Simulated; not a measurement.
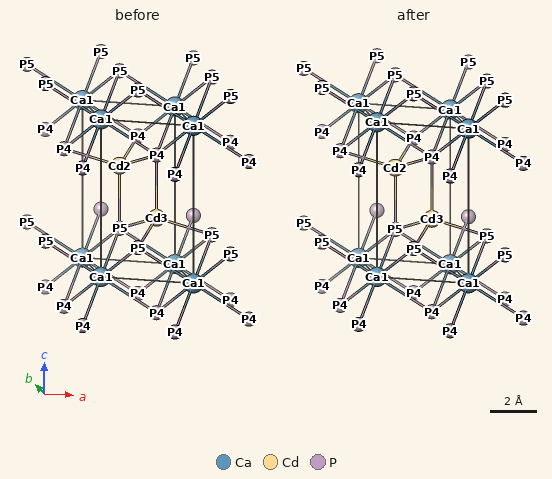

The structure of crystalline CaCd₂P₂ (built on the database structure type) before (left) and after (right) a relaxation, at one scale.

The picture is a ball-and-stick view of the cell of the calculation, seen slightly off an axis.

These are results of an electronic-structure code, DFT, PBEsol, plane waves, PAW, not measurements.

Input file:
```yaml
crystal:
  lattice:
    - [4.292306852, 0.0, 0.0]
    - [-2.146153426, 3.7172467747, 0.0]
    - [0.0, 0.0, 7.05544856]
  atoms:
    - { symbol: Ca, position: [0.0, 0.0, 0.0] }
    - { symbol: Cd, position: [0.33333333, 0.66666667, 0.63810599] }
    - { symbol: Cd, position: [0.66666667, 0.33333333, 0.36189401] }
    - { symbol: P, position: [0.66666667, 0.33333333, 0.75947215] }
    - { symbol: P, position: [0.33333333, 0.66666667, 0.24052785] }
kpoints:
  mp_grid: { grid: [6, 6, 4] }
hamiltonian:
  xc: pbesol
scf:
  occupations: { method: fermi_dirac, width: 0.03 }
relax:
  f_tol: 0.01
  cell: {}
  max_steps: 120
output:
  write_density: true
  write_potential: true
  elf: true
  volumetric_format: npy
```

Run as
```bash
dft run input.yaml --threads 2 --pin off --max-ram 20275MiB --backend cpu --events-out ev --progress --plain --runs-dir out
```

Q: Describe what moved and what it gained.

A: Over 4 accepted moves (5 points after the start) the energy falls by 6.6 meV per atom. Largest force component: 0.05 eV/Å at the start, 0.0011 eV/Å at the end. The pressure goes from −2.35 to 0.00 GPa. At 1 point the geometry stayed and the basis and grid were re-selected for the new cell (energy shift of 0.1 meV per atom at most each time). The largest moves relative to the cell, 0.014 Å, are those of P4 and P5. P5 goes along −c. By element the largest moves are P 0.014 Å, Cd 0.001 Å. Ca stays in place. The drawn cell changes as follows: a = b 4.292 → 4.247 Å (−1.1 %), c 7.055 → 6.925 Å (−1.8 %); the volume changes by −3.9 %. Near-neighbour distances that change, for instance: Ca1–P4 3.004 → 2.957 Å, Cd2–P5 2.805 → 2.768 Å, Cd2–P4 2.622 → 2.596 Å. The space group stays P-3m1 (No. 164). Cost: 9.3 s on 2 threads of AMD EPYC 7R13 Processor (Zen 3), with other jobs on the host, peak memory 0.64 GiB.
